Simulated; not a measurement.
# Run report: Nb$_{2}$CS$_{2}$, single-point calculation

Nb$_{2}$CS$_{2}$ (5 atoms in the cell), computed with DFT PBE, scalar-relativistic, plane waves, PAW, spin-polarised.

The structure derives from an entry of the Crystallography Open Database. Figures and captions count atoms from 1; the log counts them from 0 in places.

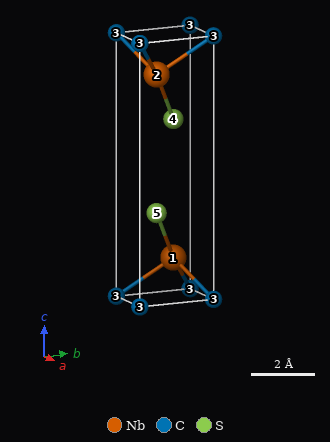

Fig. 1: The structure as given in the input (ball-and-stick view of the cell of the calculation, seen slightly off an axis; atoms are numbered from 1 in the order of the input). An atom can appear more than once, as a periodic image.

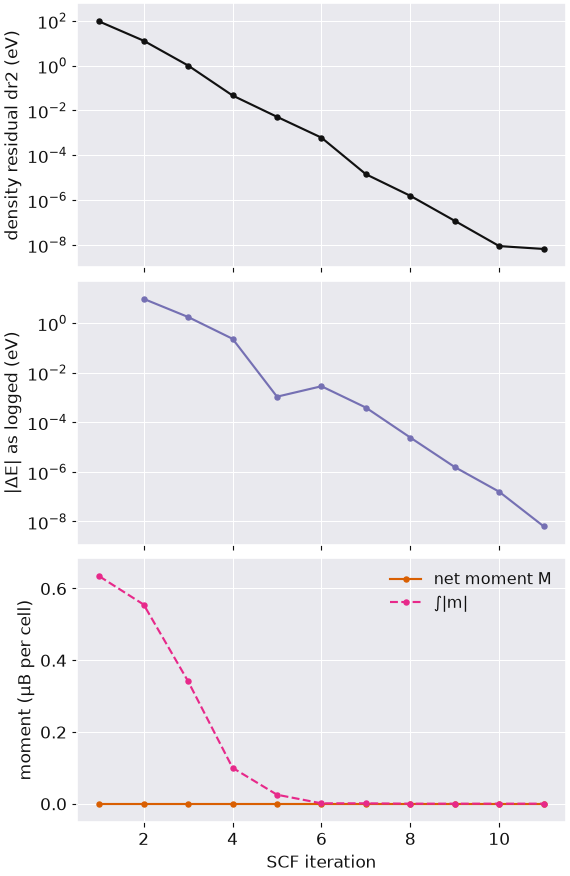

Fig. 2: Convergence of the self-consistent field: density residual dr2, size of the energy change and magnetic moment against the SCF iteration. The residual falls at every step. The net moment stays at 0.0 μB per cell, and ∫|m| falls to zero.

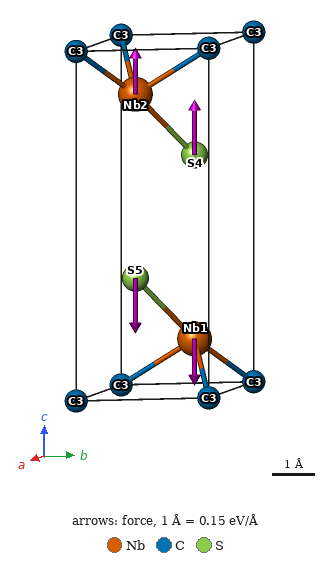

Fig. 3: Forces on the atoms as pink arrows (ball-and-stick view of the cell of the calculation, seen slightly off an axis; atoms are numbered from 1 in the order of the input). The largest act on S4, S5 (0.20 eV/Å); Nb1, Nb2 (0.17 eV/Å). The geometry is not a stationary point of this energy.

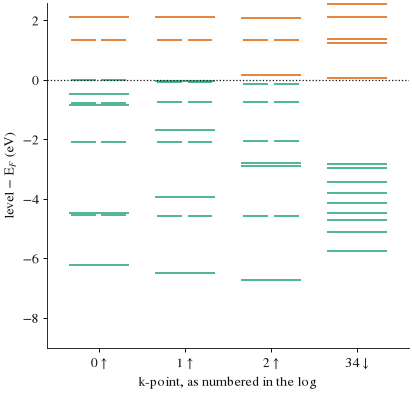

Fig. 4: Kohn–Sham levels near the Fermi level (dotted) at the few k-points that the log prints; levels within 0.02 eV of each other stand side by side. The system is metallic on the full mesh.

The input that produced these results follows, with the program's output.

Input file:
```yaml
crystal:
  lattice:
    - [3.2690007038, 0.0, 0.0]
    - [-1.6345003519, 2.8310376545, 0.0]
    - [0.0, 0.0, 8.5469984943]
  atoms:
    - { symbol: Nb, position: [0.3333333333, 0.6666666667, 0.141], spin: 2.0 }
    - { symbol: Nb, position: [0.6666666667, 0.3333333333, 0.859], spin: -2.0 }
    - { symbol: C, position: [0.0, 0.0, 0.0] }
    - { symbol: S, position: [0.3333333333, 0.6666666667, 0.667] }
    - { symbol: S, position: [0.6666666667, 0.3333333333, 0.333] }
basis:
  ecutwfc: 420
  ecutrho_ratio: 4
kpoints:
  mp_grid: { grid: [8, 8, 4] }
hamiltonian:
  xc: pbe
scf:
  occupations: { method: gaussian, width: 0.05 }
output:
  forces: true
  stress: true
  eigenvalues: true
  populations: true
magnetization:
  spin_polarized: true
```

Launch command:
```bash
dft run input.yaml --threads 4 --pin off --max-ram 8192MiB --backend cpu --events-out ev --progress --plain --runs-dir out
```

Log:
```
Engine: dft, aarch64-unknown-linux-gnu
Pseudopotentials: kind: paw
Pseudopotential: Nb, paw, valence charge 13, recommended cutoff 420 eV (normal), Nb.paw
Pseudopotential: C, paw, valence charge 4, recommended cutoff 420 eV (normal), C.paw
Pseudopotential: S, paw, valence charge 6, recommended cutoff 420 eV (normal), S.paw
Functional definition: PBE
  parameter kappa = 0.804
  parameter beta = 0.06672455060314922
  exchange = pbe_x(kappa = kappa, mu = beta*pi^2/3)
  correlation = pbe_c(beta = beta)
Crystal: 5 atoms, lattice volume = 79.100 Å³
Basis set: ecut = 420 eV, 1565 PW (Γ), exchange–correlation on 48×48×120 points (8 copies of the dense FFT grid, shifted against one another)
Bands: 28, of which v1, the nominal top of the filled ones, is band 21 counted from 1 (20 counted from 0)
Symmetry: 6 space group operations
Space group: P3m1 (ITA 156), of the structure as read, at distance tolerance 4.3e-5 Å
Magnetic group: BNS 164.87 (UNI 1317), of the structure as read, at distance tolerance 4.3e-5 Å
k-points: 35 of 256 (time reversal used)
Non-local potential: Nb, projectors of the file, l = 0: 3, l = 1: 2, l = 2: 2, l = 3: 1
Non-local potential: C, projectors of the file, l = 0: 2, l = 1: 2, l = 2: 1
Non-local potential: S, projectors of the file, l = 0: 2, l = 1: 2, l = 2: 2
PAW form: soft (Blöchl's): semilocal exchange-correlation on the pseudo side does not see the compensation charge
PAW one-centre angular grid: Nb, 590 points (default); XC on 64 Gauss nodes
PAW one-centre angular grid: C, 110 points (default); XC on 64 Gauss nodes
PAW one-centre angular grid: S, 110 points (default); XC on 64 Gauss nodes
Initial density: superposition of atomic densities (chi_scale 0.1, normalization cell, long waves 5 % of neutral atoms (reshape's long-wave potential 1.05 eV rms, cloud 2.69 Å wide))
Starting moments: Σ|m| = 4 μB on 2 of 5 sites
Starting magnetic order: antiferromagnet; an inversion exchanges its spin sublattices: spin-degenerate at every k-point
Initial wavefunctions: pseudopotential atomic-orbital guess
Functional: x = pbe(κ = 0.804, μ = 0.2195149727645171), c = pbe(β = 0.06672455060314922)
SCF iter   1: F=—  HF=-11175.460211 eV  |F-HF|=—  |Δ(HF+E_count)|=         —  Δρ=7.84e-2 (↑7.84e-2 ↓7.84e-2)  dr2=9.24e1  dr2_m=9.51e-1  M=-0.000 μB ∫|m|=0.634 μB  β_m=0.30  ethr=3.10e-3  ⟨swp⟩=7.9  Hψ=10101  notcnv=0  defer=2
Mixer restart at iter 1: flushing history
preconditioner: auto → Resta (q_TF=auto, 2.455 Å⁻¹)  ε∞=7.7  [insulator: Δε(μ)=0.065 eV  Ē_g=8.249 eV  σ=0.050 eV  W_gap=0.55  n_scr=24 (ndim 8)  ℏωp=21.3 eV  f_vac=0.001  D(μ)=2.11/eV (n_scr^D=4)  ε∞_Penn≈7.7]
spin=Collinear: Resta preconditioning applied to the charge; magnetization (m = ρ↑ − ρ↓) channel mixes plain (no charge-response kernel on spin).
SCF iter   2: F=—  HF=-11166.086004 eV  |F-HF|=—  |Δ(HF+E_count)|=    9.37e0  Δρ=3.91e-2 (↑3.91e-2 ↓3.91e-2)  dr2=1.28e1  dr2_m=5.06e-1  M=0.000 μB ∫|m|=0.555 μB  β_m=0.39  ethr=3.10e-3  ⟨swp⟩=3.9  Hψ=4366  notcnv=0  defer=90
SCF iter   3: F=—  HF=-11164.343851 eV  |F-HF|=—  |Δ(HF+E_count)|=    1.74e0  Δρ=2.01e-2 (↑2.01e-2 ↓2.01e-2)  dr2=1.00e0  dr2_m=1.46e-1  M=0.000 μB ∫|m|=0.341 μB  β_m=0.59  ethr=3.10e-3  ⟨swp⟩=3.2  Hψ=4088  notcnv=0  defer=94
SCF iter   4: F=—  HF=-11164.113843 eV  |F-HF|=—  |Δ(HF+E_count)|=   2.30e-1  Δρ=4.58e-3 (↑4.58e-3 ↓4.58e-3)  dr2=4.60e-2  dr2_m=4.16e-3  M=-0.000 μB ∫|m|=0.100 μB  β_m=0.66  ethr=2.38e-3  ⟨swp⟩=2.2  Hψ=3550  notcnv=0  defer=94
SCF iter   5: F=—  HF=-11164.114915 eV  |F-HF|=—  |Δ(HF+E_count)|=   1.07e-3  Δρ=1.25e-3 (↑1.25e-3 ↓1.25e-3)  dr2=5.14e-3  dr2_m=1.29e-4  M=-0.000 μB ∫|m|=0.025 μB  β_m=0.83  ethr=1.09e-4  ⟨swp⟩=2.1  Hψ=3198  notcnv=0  defer=94
SCF iter   6: F=—  HF=-11164.117739 eV  |F-HF|=—  |Δ(HF+E_count)|=   2.82e-3  Δρ=2.91e-4 (↑2.91e-4 ↓2.91e-4)  dr2=6.04e-4  dr2_m=3.06e-6  M=-0.000 μB ∫|m|=0.001 μB  β_m=0.91  ethr=1.22e-5  ⟨swp⟩=2.0  Hψ=2869  notcnv=0  defer=94
SCF iter   7: F=—  HF=-11164.118128 eV  |F-HF|=—  |Δ(HF+E_count)|=   3.89e-4  Δρ=6.32e-5 (↑6.32e-5 ↓6.22e-5)  dr2=1.41e-5  dr2_m=2.09e-7  M=-0.000 μB ∫|m|=0.001 μB  β_m=0.96  ethr=1.44e-6  ⟨swp⟩=2.0  Hψ=2814  notcnv=0  defer=94
SCF iter   8: F=—  HF=-11164.118152 eV  |F-HF|=—  |Δ(HF+E_count)|=   2.41e-5  Δρ=2.01e-5 (↑1.88e-5 ↓2.01e-5)  dr2=1.53e-6  dr2_m=4.00e-8  M=-0.000 μB ∫|m|=0.000 μB  β_m=0.98  ethr=3.35e-8  ⟨swp⟩=2.0  Hψ=2886  notcnv=0  defer=94
SCF iter   9: F=—  HF=-11164.118154 eV  |F-HF|=—  |Δ(HF+E_count)|=   1.56e-6  Δρ=5.55e-6 (↑5.55e-6 ↓5.42e-6)  dr2=1.17e-7  dr2_m=1.96e-9  M=-0.000 μB ∫|m|=0.000 μB  β_m=0.99  ethr=3.64e-9  ⟨swp⟩=2.0  Hψ=2854  notcnv=0  defer=94
SCF iter  10: F=—  HF=-11164.118154 eV  |F-HF|=—  |Δ(HF+E_count)|=   1.58e-7  Δρ=1.30e-6 (↑1.29e-6 ↓1.30e-6)  dr2=8.73e-9  dr2_m=2.34e-11  M=-0.000 μB ∫|m|=0.000 μB  β_m=0.99  ethr=2.78e-10  ⟨swp⟩=2.0  Hψ=2923  notcnv=0  defer=94
SCF iter  11: F=-11164.118154 eV  HF=-11164.118154 eV  |F-HF|=5.67e-9  |Δ(HF+E_count)|=   6.39e-9  Δρ=8.32e-7 (↑8.32e-7 ↓6.88e-7)  dr2=6.51e-9  dr2_m=8.18e-12  M=-0.000 μB ∫|m|=0.000 μB  ethr=2.08e-11  ⟨swp⟩=8.6  Hψ=8979  notcnv=0
SCF 1 converged in 11 iterations: F = -11164.118154 eV  dr2 = 6.51e-9
  greatest PAW one-centre occupation: 0.998 electrons in one spin orbital (limit 2), on the Nb atom at site 0 (counted from 0), in its partial waves of l = 0
WARN: the starting moments were not kept: the SCF closed with an absolute magnetisation of 6.1e-6 μB, where they sum to 4 μB in size (2 sites). That is at most 0.1 of that sum. Measured as dr2_m measures the in/out step, that magnetisation stands 2.5e-12 eV from none, at or under the dr2_threshold of 1.0e-7 eV: it is no larger than a step whose dr2_m would equal this threshold. The system may hold no moment; this SCF shows only that its start led to no more than that. To try another start: raise the starting moments (crystal.atoms[].spin, magnetization.per_species, magnetization.initial_magnetization, or on a non-collinear deck that types none of these the spinor_matrix: blocks that start its atoms; where the total moment is fixed, keep their sum and leave initial_magnetization as it is; typed ones take the place of any that the run laid by itself, positive ones on a crystal's lanthanoids without a Hubbard term where scf.initial_density.shell_occupations: [] is typed) or, if the notice of its spin-set hold's release reads "site moments contracting" or "site moments show no strong build", lengthen the hold (scf.mixing.spin_hold: { on: { confirm: 4 } }). Each may lead to a state that holds a moment. A second SCF, from the converged charge density, with the starting moments and any scf.initial_density.shell_occupations laid on it anew, would have followed, and was not run: the deck does not ask for one (magnetization.retry_lost_moments is false, the default). To let it run, set magnetization.retry_lost_moments: true and run the deck again, where that key's refused combinations let it; where memory then withholds it, that run's warning says so.
SCF converged after 11 iterations
Magnetization: -0.0000 μB (21.0000 up, 21.0000 down)
Absolute magnetization: 0.0000 μB (∫|ρ↑−ρ↓|, with the PAW one-centre terms)
Spin contamination: 0.0000 ħ² per cell (⟨S²⟩ above its minimum at these occupations)
Per-site moments (μB) at R_I (Å): [(1.0676784927549777e-6, 0.9237101402850522), (-1.110375276128367e-6, 0.9237101402850522), (3.0922800520489644e-8, 0.9237101402850522), (5.913346942193939e-7, 1.0316690715219998), (-5.507503745409548e-7, 1.0316690715219998)]
Free energy (F): -11164.118154 eV
Harris-Foulkes:  -11164.118154 eV  (|F-HF|=5.67e-9)
Internal energy: -11164.114510 eV  (E = F + TS)
E sigma→0 (E₀):  -11164.116332 eV
Entropy (-TS):   -0.003644 eV (-0.729 meV/atom)
Fermi energy:    12.510033 eV
--- Per-component energies (eV) ---
  E_band       = -219.532737
  E_kinetic    = 1091.006802
  E_local      = -3212.042884  (includes V_loc(G=0)·N_el)
  E_nonlocal   = 318.821032
  E_hartree    = 1237.197465
  E_xc         = -595.280345
  E_vxc        = -662.967334  (∫ρ·V_xc dr)
  E_paw        = -7444.490968  (= ΣΔE_a)
  E_vpaw       = -228.745120  (= ΣTr[D̂ρ^β])
  E_aug_tail   = 0.000027  (compensation charges beyond the density's cutoff)
  E_ewald      = -2559.325639
  E_smearing   = -0.003644  (= −TS)
  E_closure    = -0.000000  (closes the sum)
  Σ components = -11164.118154   (vs F -11164.118154, Δ=0.00e0)
--- Forces (eV/Å), atoms counted from 1 ---
  atom   1  Nb     0.00000000     0.00000000    -0.17236552
  atom   2  Nb    -0.00000000     0.00000000     0.17229081
  atom   3  C      0.00000000     0.00000000    -0.00003236
  atom   4  S      0.00000000     0.00000000     0.20389561
  atom   5  S      0.00000000     0.00000000    -0.20389861
  max |Σ_I F_I| component: 1.10e-4 eV/Å
--- Stress (GPa, compression-positive) ---
        1.327832       0.000000       0.000000
       -0.000000       1.327832       0.000000
        0.000000       0.000000       0.279024
  P = ⅓ Tr σ = 0.9782 GPa (9.782 kbar)
--- Band table (eV; the first three rows and the last of 70) ---
  k-point 0 ↑: bands = ["-43.1181", "-43.0411", "-19.4641", "-19.0095", "-19.0095", "-18.9676", "-18.9383", "-18.9383", "-1.5530", "-0.7809", "1.1499", "6.2744", "7.9470", "7.9470", "8.0329", "10.4092", "10.4092", "11.6511", "11.7393", "11.7393", "12.0446", "12.4922", "12.4922", "13.8507", "13.8507", "14.6234", "15.1404", "15.1404"]
  k-point 1 ↑: bands = ["-43.1181", "-43.0411", "-19.4640", "-19.0095", "-19.0095", "-18.9677", "-18.9383", "-18.9383", "-1.4656", "-0.9313", "1.2525", "6.0043", "7.9444", "7.9444", "8.5821", "10.4325", "10.4325", "10.8297", "11.7480", "11.7480", "12.4224", "12.4224", "12.4821", "13.8516", "13.8516", "14.6090", "15.2102", "15.2102"]
  k-point 2 ↑: bands = ["-43.1181", "-43.0411", "-19.4640", "-19.0095", "-19.0095", "-18.9677", "-18.9383", "-18.9383", "-1.2500", "-1.2036", "1.3507", "5.7937", "7.9417", "7.9417", "9.6162", "9.7179", "10.4566", "10.4566", "11.7592", "11.7592", "12.3508", "12.3508", "12.6653", "13.8536", "13.8536", "14.5987", "15.2777", "15.2777"]
  k-point 34 ↓: bands = ["-43.0336", "-43.0230", "-19.4525", "-19.3933", "-19.3213", "-19.1694", "-19.0425", "-18.9998", "0.2238", "0.3316", "1.5756", "6.7528", "7.4011", "7.7861", "8.0247", "8.3576", "8.7022", "9.0869", "9.5493", "9.6720", "12.5849", "13.7304", "13.8933", "14.6100", "15.0669", "15.1934", "16.8787", "17.2459"]
--- Löwdin populations: 5 sites ---
  site symbol       q [e]    m [muB]
     0     Nb     12.4495     0.0000
     1     Nb     12.4495    -0.0000
     2      C      4.6548     0.0000
     3      S      6.1171     0.0000
     4      S      6.1171    -0.0000
  spilling = 0.005048 (of n_electrons = 42.000000)
```

File populations.tsv:
```
# site	symbol	l	j	q_up	q_dn
# orbitals = lowdin
# n_electrons = 42.000000
# spilling = 0.005048
0	Nb	0_4S	-	0.961597	0.961597
0	Nb	0_5S	-	0.254117	0.254117
0	Nb	1_4P	-	2.993897	2.993897
0	Nb	2_4D	-	2.015134	2.015132
1	Nb	0_4S	-	0.961596	0.961596
1	Nb	0_5S	-	0.254118	0.254118
1	Nb	1_4P	-	2.993897	2.993897
1	Nb	2_4D	-	2.015152	2.015154
2	C	0_2S	-	0.647515	0.647515
2	C	1_2P	-	1.679866	1.679866
3	S	0_3S	-	0.880541	0.880541
3	S	1_3P	-	2.178009	2.178008
4	S	0_3S	-	0.880541	0.880541
4	S	1_3P	-	2.178010	2.178011
```

Summary:

- outcome: converged
- space group (tolerance 0.01 Å): P-3m1 (164)
- electrons treated: 42
- free energy: −11164.1182 eV
- Fermi energy: 12.510 eV
- gap on the k-point mesh: none (metallic)
- net moment of the cell: 0.00 μB
- integrated absolute moment: 0.00 μB
- pressure: 0.98 GPa
- largest force (length of the vector): 0.204 eV/Å
- hardware: 4 threads of Arm Neoverse V1, 24 GiB of memory available, shared host
- wall time: 19 s (CPU time 68 s)
- peak memory: 0.49 GiB

Notes:

The program warns: some starting moments were not kept.
